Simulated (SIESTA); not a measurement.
# A series of single points on Si

System: Si (I4/mmm, 4 atoms in the cell).
Method: Kohn-Sham DFT of a periodic cell, LDA, PseudoDojo 0.4 standard, converted to PSML, no spin polarisation (SIESTA 5.4.2).

The 7 runs differ only in the geometry, by an even scaling of the cell at fixed fractional positions. The structure derives from a Materials Project entry.

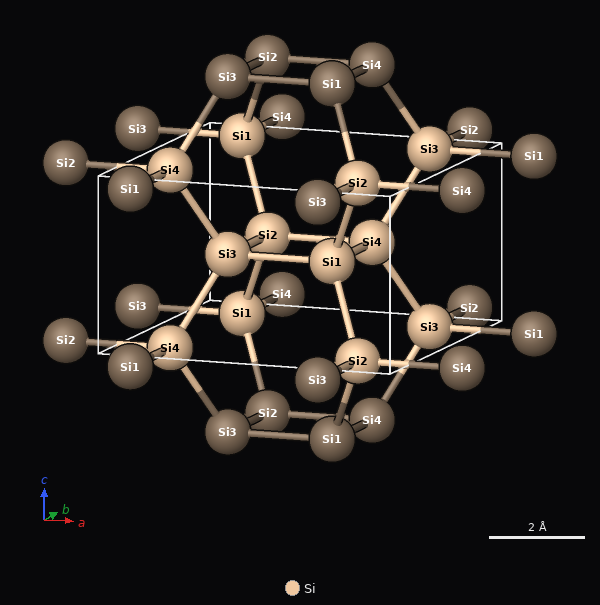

Figure 1. The structure of run 4 (ball-and-stick view of the cell 2 times as large as that of the calculation, set on its symmetry axes, seen slightly off an axis; neighbours outside the cell are drawn fainter; atoms are numbered from 1 in the order of the input). An atom can appear more than once, as a periodic image.

## Input of run 4
```
SystemName                      Si
SystemLabel                     Si
NumberOfSpecies                 1
NumberOfAtoms                   4
%block ChemicalSpeciesLabel
  1  14 Si
%endblock ChemicalSpeciesLabel

LatticeConstant                 1.0 Ang
%block LatticeVectors
    -3.3254442900     3.3254442900     1.9223856600
     3.3254442900    -3.3254442900     1.9223856600
     3.3254442900     3.3254442900    -1.9223856600
%endblock LatticeVectors
AtomicCoordinatesFormat         Fractional
%block AtomicCoordinatesAndAtomicSpecies
     0.8211989400     0.1788010600     0.0000000000  1  Si
     0.1788010600     0.8211989400     0.0000000000  1  Si
     0.8211989400     0.8211989400     0.6423978800  1  Si
     0.1788010600     0.1788010600     0.3576021200  1  Si
%endblock AtomicCoordinatesAndAtomicSpecies

%block kgrid.MonkhorstPack
    8   0   0  0.0
    0   8   0  0.0
    0   0   8  0.0
%endblock kgrid.MonkhorstPack
XC.Functional                   LDA
XC.Authors                      PW92
PAO.BasisSize                   DZP
PAO.EnergyShift                 0.003 Ry
Mesh.Cutoff                     500 Ry
OccupationFunction              FD
ElectronicTemperature           0.05 eV
MaxSCFIterations                120
SCF.MustConverge                false
SCF.Mixer.Method                Pulay
SCF.Mixer.Weight                0.25
SCF.Mixer.History               8
SCF.DM.Tolerance                5.0e-05
SCF.H.Tolerance                 1.0e-03 eV
WriteForces                     true
Charge.Mulliken                 end
```

Command:
```bash
siesta < Si.fdf > Si.out 2>&1
```

Run 5 differs from it as follows:
```diff
-    -3.3254442900     3.3254442900     1.9223856600
-     3.3254442900    -3.3254442900     1.9223856600
-     3.3254442900     3.3254442900    -1.9223856600
+    -3.3474677417     3.3474677417     1.9351170619
+     3.3474677417    -3.3474677417     1.9351170619
+     3.3474677417     3.3474677417    -1.9351170619
```

## Results, with one run withheld

```tsv
run	volume per atom (Å³)	free energy per atom, from the lowest run given (meV)	pressure (GPa)	gap on the mesh (eV)
1	19.983	14.50	4.85	0.09
2	20.409	4.54	2.70	0.15
3	20.834	0.00	0.77	0.15
4	21.259	0.32	−0.97	0.15
5	21.684	?	?	?
6	22.109	13.66	−3.94	0.15
7	22.534	25.83	−5.20	0.15
```

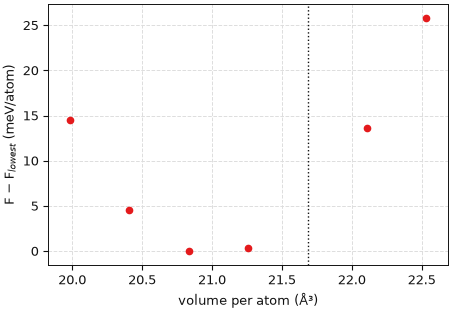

Figure 2. Free energy per atom of the runs given; the dotted line marks run 5.

What should run 5 give?

A cubic polynomial in V^(−2/3) (the Birch–Murnaghan form), fitted to the 6 runs given, misses them by at most 0.01 meV per atom. With x = V^(−2/3) − 0.13073 Å⁻², it reads F = −0.1721 − 866.29 x + 7.3922e+05 x² + 6.0523e+05 x³ (meV per atom). At run 5 it gives 5.02 meV per atom, and the run itself gives 5.03. The slope of the fit gives a pressure −dF/dV of −2.54 GPa there, and the run prints −2.53 GPa. The fit has its minimum at 21.015 Å³ per atom, where V d²F/dV² gives 86.5 GPa. Cell shape and fractional positions are held, so this is the stiffness under even scaling; the relaxed bulk modulus wasn't computed. The gap on the mesh lies between 0.09 eV (run 1) and 0.15 eV (run 4); run 5 has 0.15 eV. These are gaps of this functional on this mesh, which can miss the band edges; they aren't the measured gap.

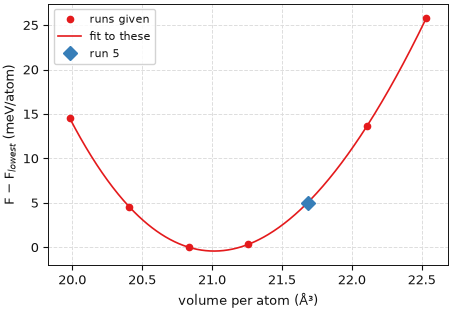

Figure 3. The fit and the withheld run.

## Some lines of the output (run 5)
```
[...]
outcell: Cell volume (Ang**3)        :     86.7361
stepf: Fermi-Dirac step function
siesta: Etot    =      -462.930325
siesta: FreeEng =      -462.930412
        iscf     Eharris(eV)        E_KS(eV)     FreeEng(eV)     dDmax    Ef(eV) dHmax(eV)
siesta: E_KS(eV) =             -463.0045
siesta: E_KS - E_eggbox =      -463.0045
siesta: Etot    =      -463.004504
siesta: FreeEng =      -463.004980
siesta:         Fermi =      -5.238627
siesta: Cell volume =         86.736129 Ang**3
    Orbital volume contribution        =           4.551598 eV
```

Notes: Points of doubt noted for this run: mulliken charges of long orbitals. With a small basis of atomic orbitals these values can differ much from converged plane-wave results.

Run times: 7 timed runs behind this (LDA single point; inputs of 4 atoms) needed 61 to 81 s of wall time each (median 69 s), on one thread of Intel Xeon 6975P-C (Granite Rapids). The hosts were shared, so the times are rough.
